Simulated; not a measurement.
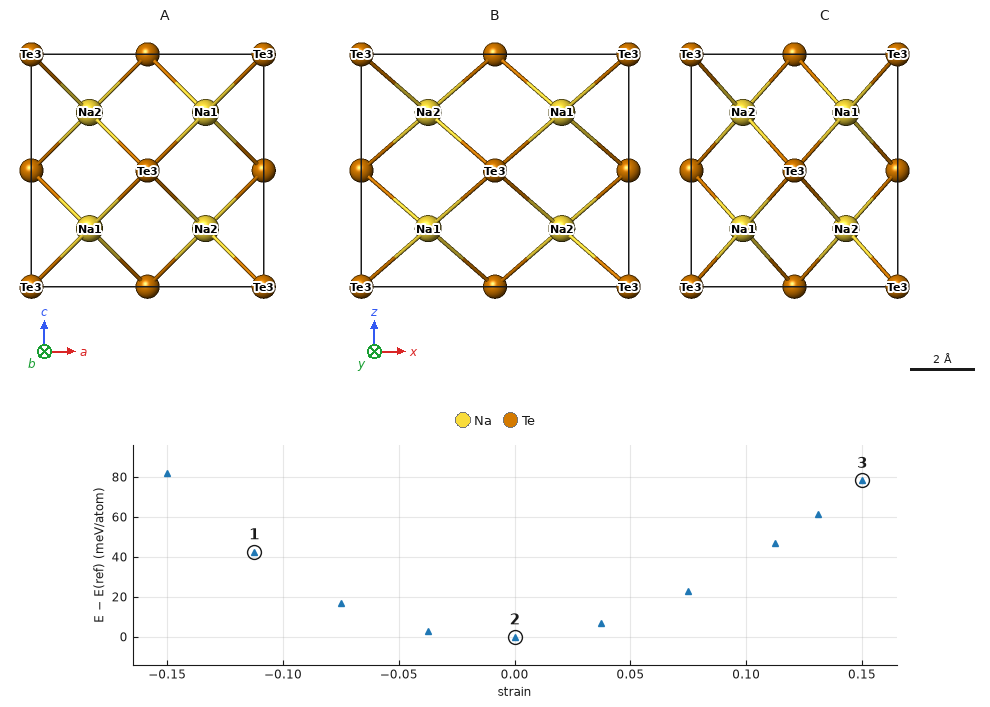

Solid Na₂Te (Fm-3m): the cell is strained along x alone, with the atoms kept at their fractional coordinates. x, y and z are the Cartesian axes of the input. The frames are shuffled; the numbered points of the plot belong to them. A ball-and-stick model of the conventional cell (4 times the calculation's cell), seen along the b axis. Lengths and directions refer to the drawn axes.

All numbers below come from an electronic-structure code, DFT r2SCAN, scalar-relativistic, plane waves, PAW. Settings: plane-wave cutoff 500 eV; k-point mesh 6 × 6 × 6; occupations gaussian; smearing width 0.05 eV; no spin polarisation. Energies (free energies at the smearing named) are counted from the cell as listed in its source, which wasn't relaxed.

> Match the frames to the points.

Point 1 is frame C (the strain −0.1125, 42.6 meV/atom); 2 is frame A (the strain 0.00, 0.0 meV/atom); 3 is frame B (the strain 0.15, 78.3 meV/atom). The lowest computed point lies at the strain 0.00 (0.0 meV/atom). At the ends of the scan the energy is 82.0 meV/atom (−0.15) and 78.3 meV/atom (0.15). The distortion takes the space group from Fm-3m to I4/mmm. At the strain −0.15 the cell of the drawing goes a 7.314 → 6.217 Å.

Run times: 10 of the runs behind this (r2SCAN single point; inputs of 3 atoms) took 4.7 to 9.4 s of wall time each (median 7.6 s), on one thread of Arm Neoverse V2 or virtual AMD Turin (Zen 5). Launch command: `dft run input.yaml --threads 1 --pin off --max-ram 2560MiB --backend cpu --events-out ev --progress --plain --runs-dir out`. The hosts were shared, and the program was a development build.
